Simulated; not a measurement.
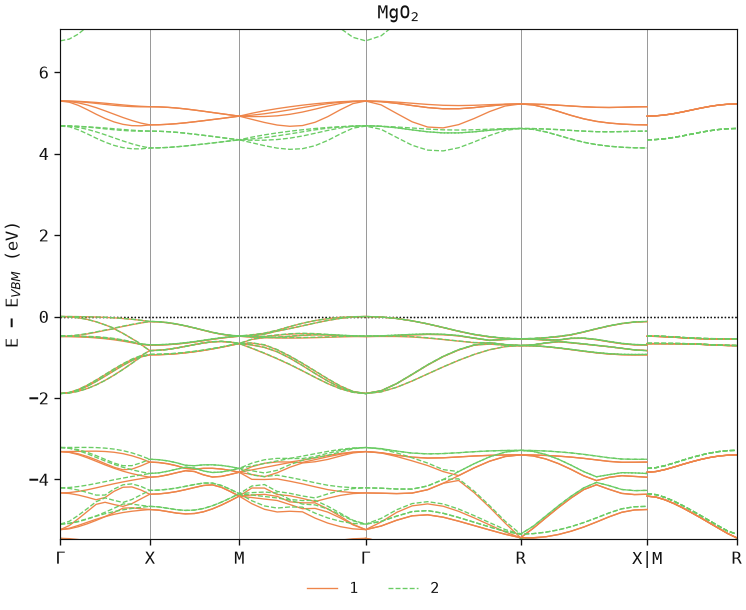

Band structures of MgO₂, space group Pa-3, 12 atoms in the cell (cubic a = 4.829 Å), by two methods on the same cell. Each is counted from its own valence-band top.

### Which curve is which? The methods: RPBE, r2SCAN.

1 is r2SCAN; 2 is RPBE. r2SCAN gives a gap of 4.63 eV along the path and RPBE gives a gap of 4.07 eV along the path.

Settings. r2SCAN: built-in PAW, no spin polarisation, no spin-orbit coupling, 6×6×6 k mesh, 500 eV cutoff, Fermi-Dirac smearing of 0.05 eV. RPBE: built-in PAW, no spin polarisation, no spin-orbit coupling, 6×6×6 k mesh, 420 eV cutoff, Fermi-Dirac smearing of 0.05 eV.

The cell is at 11 GPa in RPBE and 0 GPa in r2SCAN. The PAW data sets were made with another functional. LDA, GGA and most meta-GGA functionals understate gaps. The cell is a database's computed one.

Wall times with 12 atoms in the input: RPBE band structure, 7.2 s on 4 threads of Arm Neoverse V2; r2SCAN band structure, 20 s on 4 threads of Arm Neoverse V1. Each time covers all that its run computed. The hosts were shared, and the program was a development build.
